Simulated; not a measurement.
Run report: Zr$_{16}$O$_{33}$, geometry relaxation (part 3 of 3)

The same run, continued: Zr$_{16}$O$_{33}$ (defect cell, 49 atoms in the cell); DFT PBEsol, scalar-relativistic, plane waves, PAW, PAW set soft_1, spin-polarised; cutoff 420 eV, 1×1×1 k-mesh, Fermi–Dirac smearing of 0.05 eV, collinear spins. The structure derives from an entry of the Crystallography Open Database. It belongs to a series of runs on one base structure; here: start relaxed.

Output, continued:
```
  k-point 0 ↓: bands = ["-36.9809", "-36.9103", "-36.8849", "-36.8784", "-36.8432", "-36.8222", "-36.8107", "-36.7989", "-36.7929", "-36.7889", "-36.7828", "-36.7765", "-36.7709", "-36.7639", "-36.7437", "-36.7252", "-15.8450", "-15.5806", "-15.5584", "-15.5383", "-15.5282", "-15.4928", "-15.4762", "-15.4645", "-15.4271", "-15.4084", "-15.3904", "-15.3649", "-15.3441", "-15.3235", "-15.3054", "-15.2369", "-15.2131", "-15.1652", "-15.1546", "-15.1327", "-15.1063", "-15.0970", "-15.0332", "-14.9966",
      "-14.9817", "-14.9523", "-14.9395", "-14.9324", "-14.9226", "-14.9108", "-14.9054", "-14.8925", "-14.8862", "-14.8818", "-14.8757", "-14.8688", "-14.8572", "-14.8446", "-14.8412", "-14.8342", "-14.8312", "-14.8169", "-14.8105", "-14.7999", "-14.7896", "-14.7868", "-14.7641", "-14.7101", "-10.6508", "-7.0081", "-6.3781", "-6.3472", "-6.3122", "-6.2414", "-6.2135", "-6.1793", "-6.0775", "-6.0394", "-6.0165", "-5.9646", "-5.8717", "-5.8463", "-5.7890", "-5.7378",
      "-5.6821", "-5.3586", "-5.3243", "-5.2598", "-5.2310", "-5.1546", "-5.1501", "-5.0816", "-5.0577", "-5.0454", "-5.0220", "-4.9877", "-4.9364", "-4.9174", "-4.8762", "-4.7721", "-4.0868", "3.9408", "4.7783", "4.9810", "5.4422", "5.5950", "5.8351", "5.9200", "5.9771", "6.0544", "6.1053", "6.1552", "6.1890", "6.2477", "6.3000", "6.3878", "6.4361", "6.4460", "6.4800", "6.4845", "6.5779", "6.5887", "6.6412", "6.6694",
      "6.7595", "6.8247", "6.8748", "6.9834", "7.0319", "7.0447", "7.0581", "7.0915", "7.1754", "7.2487", "7.2967", "7.3761", "7.4205", "7.5276", "7.5556", "7.5819", "7.6526", "7.7006", "7.7260", "7.7696", "7.7796", "7.8119", "7.8374", "7.9031", "7.9578", "7.9935", "8.0254", "8.1070", "8.1744", "8.2166", "8.2893", "8.3216", "8.3313", "8.3657", "8.4438", "8.4711", "8.5017", "8.6120", "8.6587", "8.6733",
      "8.7372", "8.7657", "8.8077", "8.8346", "8.8772", "8.9339", "8.9514", "8.9920", "9.0510", "9.1226", "9.1757", "9.2157", "9.2746", "9.2969", "9.3147", "9.3553", "9.3925", "9.4681", "9.5351", "9.5805", "9.6446", "9.6723", "9.7199", "9.7359", "9.7556", "9.7847", "9.8283", "9.8695", "9.9822", "10.0168", "10.0836", "10.1699", "10.2861", "10.3588", "10.6111", "14.2633", "14.5089", "14.6451", "14.7568", "14.7798",
      "14.9155", "14.9384", "14.9867", "15.0282", "15.0617", "15.0675", "15.1177", "15.1372", "15.1859", "15.2141", "15.2844", "15.3560", "15.4655", "15.5953", "15.6321", "15.7667", "15.8195", "15.8594", "15.9575", "16.0020", "16.0306", "16.1427", "16.1853", "16.2301", "16.2695", "16.3066", "16.3317", "16.3925", "16.4042", "16.5262", "16.6202", "16.6732", "16.7149", "16.7554", "16.8642", "16.9478", "16.9595", "16.9868", "17.1846", "17.2122",
      "17.3044", "17.3615", "17.3981", "17.4619", "17.5573"]
--- Relaxed structure (11 steps of the walk, 10 accepted, 0 SCFs on fresh bases) ---
  F+E_penalty+E_count = -84650.49957546 eV   max|allowed force component| = 3.215e-2 eV/Å
  atoms:
    - { symbol: Zr, position: [0.3384206800613644, 0.6194005798875719, 0.10766459283362359] }
    - { symbol: Zr, position: [0.863844891381622, 0.5937409306143943, 0.144988424059486] }
    - { symbol: Zr, position: [0.6557978145048811, 0.38531686957595035, 0.39245993816518016] }
    - { symbol: Zr, position: [0.1335221587603345, 0.41382026281305995, 0.354625690637919] }
    - { symbol: O, position: [0.2849782087424579, 0.3648673842232751, 0.16431299019202375] }
    - { symbol: O, position: [0.6098704511314738, 0.5373501344533466, 0.08817501744825487] }
    - { symbol: O, position: [0.7155142636502637, 0.6432441929296243, 0.33804327382297583] }
    - { symbol: O, position: [0.38714038051575406, 0.4724189845627006, 0.41324459982542866] }
    - { symbol: O, position: [0.8934131415802096, 0.3511800789703859, 0.23781413405992907] }
    - { symbol: O, position: [0.09605438587635463, 0.6444930447412244, 0.014082361737178233] }
    - { symbol: O, position: [0.10526381296569536, 0.6564351215084309, 0.2635426375641585] }
    - { symbol: O, position: [0.9026624061745439, 0.3547796104264582, 0.4866980791837437] }
    - { symbol: Zr, position: [0.33998165153767146, 0.6140072638786815, 0.6072820370417166] }
    - { symbol: Zr, position: [0.8711799688607049, 0.5724496752011939, 0.6441907123684188] }
    - { symbol: Zr, position: [0.6572146458410401, 0.3837971532765979, 0.8954727822862245] }
    - { symbol: Zr, position: [0.1341429298946212, 0.4063552440630126, 0.857166948539295] }
    - { symbol: O, position: [0.286876640642149, 0.3615285448000275, 0.6650929550836422] }
    - { symbol: O, position: [0.6138313953308357, 0.5362305016376318, 0.5901199249986969] }
    - { symbol: O, position: [0.7104815083164082, 0.6375137799886603, 0.8378307302717914] }
    - { symbol: O, position: [0.38585653585469865, 0.4636810222774686, 0.9155034241069273] }
    - { symbol: O, position: [0.8927787907537166, 0.3431835089998079, 0.7384907009007207] }
    - { symbol: O, position: [0.09407139333730455, 0.6431931013880785, 0.5141009315300876] }
    - { symbol: O, position: [0.09921469151485335, 0.6493597304573125, 0.7637191870941015] }
    - { symbol: O, position: [0.9001399473610625, 0.35562585892550036, 0.9876323839698088] }
    - { symbol: Zr, position: [0.8389014171014304, 0.11901148780498268, 0.1074891020951882] }
    - { symbol: Zr, position: [0.3646892274976137, 0.09295922913923886, 0.14667090043403352] }
    - { symbol: Zr, position: [0.1591920301079181, 0.8894656905665819, 0.39375912507226146] }
    - { symbol: Zr, position: [0.6338776357992744, 0.9124591022710222, 0.35872023960239474] }
    - { symbol: O, position: [0.7833753896513612, 0.8636673036598773, 0.16280861735597554] }
    - { symbol: O, position: [0.10954070875211601, 0.03836329160026443, 0.08822871387627822] }
    - { symbol: O, position: [0.21699580600036183, 0.14371014385748299, 0.3366193359679759] }
    - { symbol: O, position: [0.8937306697898666, 0.9808979397197073, 0.4037047912151464] }
    - { symbol: O, position: [0.3942611917447036, 0.8502651244760394, 0.23872033121171263] }
    - { symbol: O, position: [0.5948133368687505, 0.14495539753425546, 0.014688157908944148] }
    - { symbol: O, position: [0.6056018200309408, 0.15521730709848236, 0.26044416184799063] }
    - { symbol: O, position: [0.3950634189631411, 0.861219091362947, 0.486422090660739] }
    - { symbol: Zr, position: [0.8392719184831293, 0.1219169980265154, 0.5956565485380162] }
    - { symbol: Zr, position: [0.3740264889398668, 0.08502670848237404, 0.6443925196626695] }
    - { symbol: Zr, position: [0.1546329921318849, 0.8819193689989732, 0.89608485062408] }
    - { symbol: Zr, position: [0.6252026186721462, 0.9111790447976245, 0.8646564391789595] }
    - { symbol: O, position: [0.7994299684354833, 0.8615203933814517, 0.6737908820075171] }
    - { symbol: O, position: [0.1096250959975844, 0.04061161930404561, 0.5863981517215687] }
    - { symbol: O, position: [0.2123058946418509, 0.1358960815118779, 0.8375551186453037] }
    - { symbol: O, position: [0.8834318103360532, 0.9606291950592437, 0.9138444883754393] }
    - { symbol: O, position: [0.3860452588011844, 0.8429856420306946, 0.7440444205335317] }
    - { symbol: O, position: [0.5855866331573463, 0.16639679806594374, 0.505200659709231] }
    - { symbol: O, position: [0.6045713896775472, 0.15009966946470876, 0.7659508198976835] }
    - { symbol: O, position: [0.39828518271306024, 0.8565611069861985, 0.991254820243497] }
    - { symbol: O, position: [0.6661068011153619, 0.8928257851990697, 0.587051655892529] }
```

Trajectory as extended XYZ (Å, eV, eV/Å), 2 of the 11 frames kept, from step=1 to step=11:
```
49
Lattice="-5.1477 -5.2096 0.0000 5.1477 -5.2096 0.0000 -1.7027 0.0000 10.4956" Properties=species:S:1:pos:R:3:forces:R:3 step=1 energy=-84645.48279
Zr    1.2391   -5.0017    1.0973    0.2935   0.1379   0.1501
Zr   -1.6648   -7.6065    1.5266   -0.3208   0.0960  -0.1426
Zr   -2.0905   -5.4175    4.1505   -0.1934  -0.2564  -0.1587
Zr    0.8135   -2.8127    3.7212    0.2524  -0.1226   0.1101
O     0.0589   -3.4956    1.7947   -0.0597   0.3828  -0.1123
O    -0.4846   -6.1004    0.8292    0.0688   0.3654   0.1347
O    -0.9102   -6.9236    3.4530   -0.0018  -0.3187   0.1050
O    -0.3668   -4.3188    4.4186   -0.0799  -0.3550  -0.1279
O    -3.2433   -6.4604    2.5084    0.2978  -0.2682  -0.1143
O     2.8177   -3.8556    0.1155   -0.2830  -0.2991   0.1386
O     2.3920   -3.9588    2.7393   -0.3205   0.3332   0.1061
O    -3.6690   -6.5636    5.1323    0.3471   0.3199  -0.0788
Zr    0.3878   -5.0017    6.3451    0.3298   0.1146   0.2041
Zr   -2.5162   -7.6065    6.7744   -1.2890   0.8094  -0.2827
Zr   -2.9419   -5.4175    9.3983   -0.3130  -0.0626  -0.1225
Zr   -0.0379   -2.8127    8.9690    0.1159  -0.0806   0.0056
O    -0.7925   -3.4956    7.0425    0.3413  -0.1129  -0.0359
O    -1.3359   -6.1004    6.0769   -0.0869   0.1527   0.1859
O    -1.7616   -6.9236    8.7008    0.2273  -0.6128  -0.0293
O    -1.2182   -4.3188    9.6664   -0.0544  -0.4102  -0.0851
O    -4.0947   -6.4604    7.7562    0.5122  -0.3399  -0.0026
O     1.9663   -3.8556    5.3632   -0.1461  -0.1822   0.2162
O     1.5406   -3.9588    7.9871   -0.1409   0.4176   0.0215
O    -4.5204   -6.5636   10.3801    0.3004   0.3191  -0.0936
Zr   -3.9086   -5.0017    1.0973    0.2863   0.0630   0.1615
Zr   -1.6648   -2.3969    1.5266   -0.2656   0.1335  -0.1011
Zr    3.0572   -5.4175    4.1505   -0.3137  -0.1907  -0.1127
Zr    0.8135   -8.0223    3.7212    0.1448   0.0034   0.4694
O     0.0589   -8.7052    1.7947   -0.0462   0.3748  -0.1462
O    -0.4846   -0.8908    0.8292    0.0633   0.3915   0.1321
O    -0.9102   -1.7140    3.4530    0.0802  -0.4179   0.1010
O    -0.3668   -9.5284    4.4186   -0.1229  -0.3760  -0.1643
O     1.9044   -6.4604    2.5084    0.2806  -0.3084  -0.1688
O    -2.3300   -3.8556    0.1155   -0.3413  -0.2689   0.1251
O    -2.7557   -3.9588    2.7393   -0.2762   0.2804   0.1610
O     1.4787   -6.5636    5.1323    0.8600   1.2999  -1.0539
Zr   -4.7599   -5.0017    6.3451    1.0524  -0.4163  -0.5786
Zr   -2.5162   -2.3969    6.7744    2.6199   1.2526   0.7057
Zr    2.2058   -5.4175    9.3983   -0.3601  -0.2880  -0.1972
Zr   -0.0379   -8.0223    8.9690    0.5483   0.2362   1.2068
O    -0.7925   -8.7052    7.0425   -3.1436   0.0317   2.1117
O    -1.3359   -0.8908    6.0769    0.0320   1.0255   0.0964
O    -1.7616   -1.7140    8.7008    0.0914  -0.2630   0.3425
O    -1.2182   -9.5284    9.6664    0.0733  -0.2509  -0.2455
O     1.0530   -6.4604    7.7562    0.3447   1.9812   1.6885
O    -3.1814   -3.8556    5.3632    2.0357  -1.2358  -2.0106
O    -3.6071   -3.9588    7.9871    1.0218  -2.2987   4.1958
O     0.6273   -6.5636   10.3801    0.2234   0.1998  -0.1865
O     0.8016   -8.1507    6.5745   -4.6856  -0.9861  -6.5233
49
Lattice="-5.1477 -5.2096 0.0000 5.1477 -5.2096 0.0000 -1.7027 0.0000 10.4956" Properties=species:S:1:pos:R:3:forces:R:3 step=11 energy=-84650.49957
Zr    1.2631   -4.9899    1.1300   -0.0020  -0.0003  -0.0046
Zr   -1.6373   -7.5934    1.5217    0.0010  -0.0008  -0.0043
Zr   -2.0606   -5.4238    4.1191   -0.0009  -0.0022  -0.0123
Zr    0.8391   -2.8514    3.7220    0.0007   0.0032  -0.0087
O     0.1315   -3.3854    1.7246    0.0006  -0.0030   0.0036
O    -0.5235   -5.9766    0.9254   -0.0008   0.0017   0.0013
O    -0.9476   -7.0786    3.5480   -0.0037   0.0096  -0.0003
O    -0.2647   -4.4780    4.3372    0.0026   0.0010   0.0082
O    -3.1962   -6.4838    2.4960    0.0012  -0.0025   0.0028
O     2.7992   -3.8580    0.1478   -0.0001   0.0006  -0.0009
O     2.3885   -3.9681    2.7660    0.0013   0.0004   0.0055
O    -3.6491   -6.5508    5.1082    0.0009   0.0022   0.0042
Zr    0.3766   -4.9699    6.3738   -0.0052   0.0036   0.0031
Zr   -2.6347   -7.5207    6.7612   -0.0150   0.0069   0.0073
Zr   -2.9322   -5.4233    9.3985   -0.0026  -0.0002   0.0135
Zr   -0.0583   -2.8158    8.9965   -0.0082   0.0072   0.0095
O    -0.7482   -3.3779    6.9805    0.0063  -0.0100  -0.0084
O    -1.4043   -5.9914    6.1936    0.0023   0.0029   0.0039
O    -1.8022   -7.0225    8.7935   -0.0005  -0.0030  -0.0058
O    -1.1582   -4.4258    9.6087    0.0009   0.0000  -0.0015
O    -4.0866   -6.4389    7.7509    0.0086  -0.0034   0.0000
O     1.9513   -3.8409    5.3958   -0.0007   0.0008   0.0062
O     1.5316   -3.8998    8.0157   -0.0003  -0.0001  -0.0127
O    -4.4847   -6.5420   10.3658    0.0013  -0.0003  -0.0045
Zr   -3.8888   -4.9903    1.1282   -0.0003   0.0020   0.0006
Zr   -1.6485   -2.3842    1.5394    0.0000   0.0029  -0.0084
Zr    3.0888   -5.4631    4.1327   -0.0048  -0.0053  -0.0176
Zr    0.8232   -8.0558    3.7650    0.0006  -0.0078  -0.0180
O     0.1361   -8.5804    1.7088   -0.0005   0.0036   0.0040
O    -0.5166   -0.7705    0.9260   -0.0037  -0.0019  -0.0023
O    -0.9504   -1.8791    3.5330    0.0016  -0.0016   0.0055
O    -0.2387   -9.7661    4.2371   -0.0100  -0.0048   0.0154
O     1.9409   -6.4835    2.5055    0.0012  -0.0018   0.0037
O    -2.3407   -3.8539    0.1542   -0.0002   0.0003  -0.0054
O    -2.7619   -3.9636    2.7335    0.0032  -0.0018   0.0112
O     1.5714   -6.5447    5.1053   -0.0021  -0.0013   0.0125
Zr   -4.7070   -5.0074    6.2518    0.0093  -0.0100  -0.0045
Zr   -2.5849   -2.3915    6.7633    0.0095   0.0143   0.0227
Zr    2.2181   -5.4000    9.4049    0.0097  -0.0092   0.0039
Zr   -0.0002   -8.0039    9.0751   -0.0007  -0.0051   0.0230
O    -0.8277   -8.6529    7.0718    0.0131  -0.0047   0.0029
O    -1.3537   -0.7827    6.1546    0.0011  -0.0030  -0.0004
O    -1.8195   -1.8140    8.7906    0.0020  -0.0086  -0.0084
O    -1.1586   -9.6068    9.5913    0.0014   0.0028  -0.0036
O     1.0853   -6.4028    7.8092   -0.0055   0.0031  -0.0092
O    -3.0181   -3.9175    5.3024   -0.0126   0.0047   0.0150
O    -3.6437   -3.9315    8.0391    0.0008   0.0054  -0.0122
O     0.6712   -6.5372   10.4038   -0.0021   0.0014  -0.0030
O     0.1675   -8.1214    6.1614    0.0013   0.0120  -0.0322
```

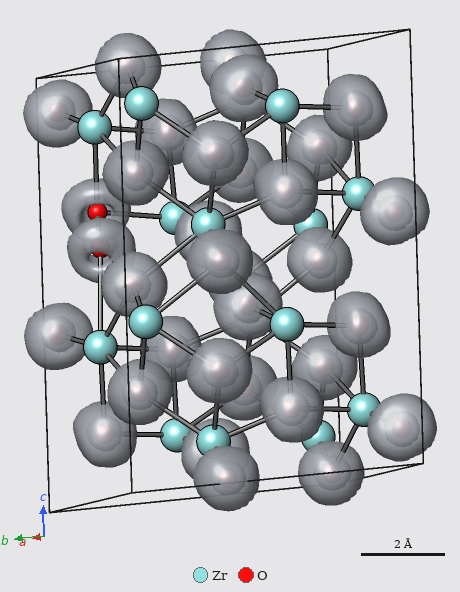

Figure 1. Isosurface of the ELF at 0.75 (grey), seen at an oblique angle. Only the valence region is drawn (cores and ρ < 0.01 e/Å³ removed). Sticks mark near contacts. The outline is the calculation cell. Profiles from the grid: O–O (1.45 Å): the ELF peaks at about 0.70 between the atoms. Zr–O (2.03 Å): the ELF peaks at about 0.85 in the valence shell of O, 0.6 Å from its nucleus, and drops to about 0.25 between the two atoms. The plotted fields are those of the smooth pseudo-waves, so they aren't physical inside the PAW spheres.

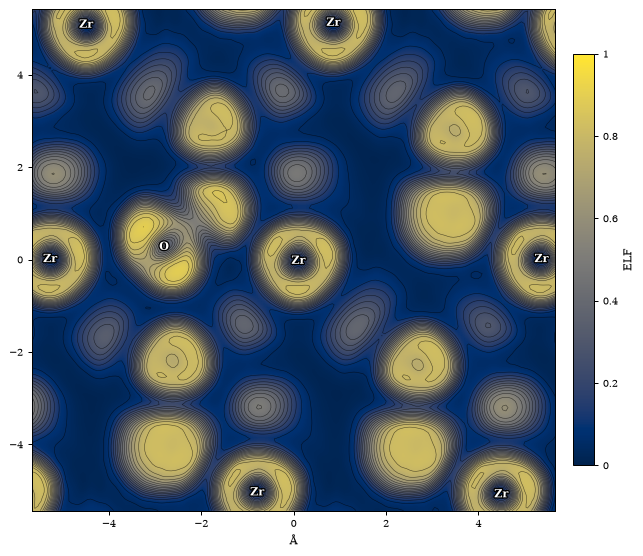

Figure 2. Electron localisation function on the (110) plane of the calculation cell. The strong features right at Zr lie inside the PAW spheres (semicore, d or f shells) and say nothing about bonding.

Key numbers:

- outcome: converged
- electrons treated: 390
- free energy: −84650.4996 eV
- Fermi energy: 12.437 eV
- gap on the k-point mesh: 3.65 eV
- net moment of the cell: 0.00 μB
- integrated absolute moment: 0.00 μB
- final volume: 562.93 Å³
- largest force (length of the vector) at the end: 0.034 eV/Å
- wall time: 93 s (CPU time 6 min)
- peak memory: 1.1 GiB

Notes:

Warnings of the run: the PAW datasets were made with another functional; starting moments were lost or changed. The input asks for low accuracy. The mesh needn't hold the band edges, so the true gap of this method can differ. The k-point mesh may be coarse for a cell of this size, so the results may not be converged.
